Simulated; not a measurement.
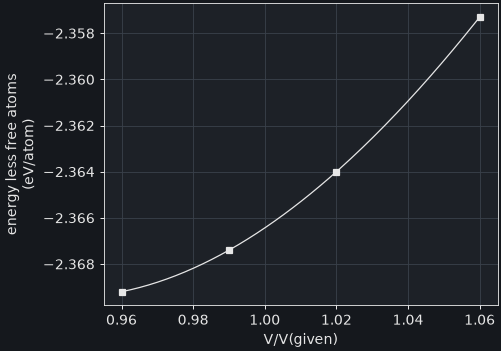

The figure shows the energy less free atoms against V/V(given).

How it was computed, with an electronic-structure code: periodic Kohn-Sham DFT of a crystal at fixed atoms, scaled to the stated factor times the given cell; pressure positive in compression, energy less spherical unpolarised free atoms. Level: PBEsol.

For which of these solids was it computed?
A. WSe₂, P6_3/mmc (No. 194), 20.3 Å³/atom
B. Cu, Fm-3m (No. 225), 11.8 Å³/atom
C. RbH, Fm-3m (No. 225), 27.5 Å³/atom
D. SnS₂, P-3m1 (No. 164), 20.5 Å³/atom

C, RbH: energy less free atoms from −2.3692 eV/atom to −2.3573 eV/atom. The others give: SnS₂, energy less free atoms from −4.7263 eV/atom to −4.6354 eV/atom; WSe₂, energy less free atoms from −7.2480 eV/atom to −7.2099 eV/atom, V0 20.09 Å³/atom, B0 144 GPa; Cu, energy less free atoms from −4.3388 eV/atom to −4.2824 eV/atom, V0 11.3 Å³/atom, B0 170 GPa.

For RbH, limits of the calculation: the volumes run don't bracket the minimum of the energy, so any equilibrium value is extrapolated.

For SnS₂, limits of the calculation: the atomic fractions, and in a volume scan the shape, are frozen while scaling, which makes layered, chain and framework solids too stiff.

For WSe₂, limits of the calculation: no spin-orbit coupling on heavy atoms; the atomic fractions, and in a volume scan the shape, are frozen while scaling, which makes layered, chain and framework solids too stiff.

Run times: 29 timed runs behind this needed 2.5 to 85 s of wall time each (median 28 s), on 1 to 2 threads of Arm Neoverse V2 or Intel Xeon Platinum 8488C (Sapphire Rapids). Launch command of the longest: `dft run input.yaml --threads 2 --pin off --max-ram 8192MiB --backend cpu --events-out ev --progress --plain --runs-dir out`. The hosts were shared, so the times are rough. The program was a development build.
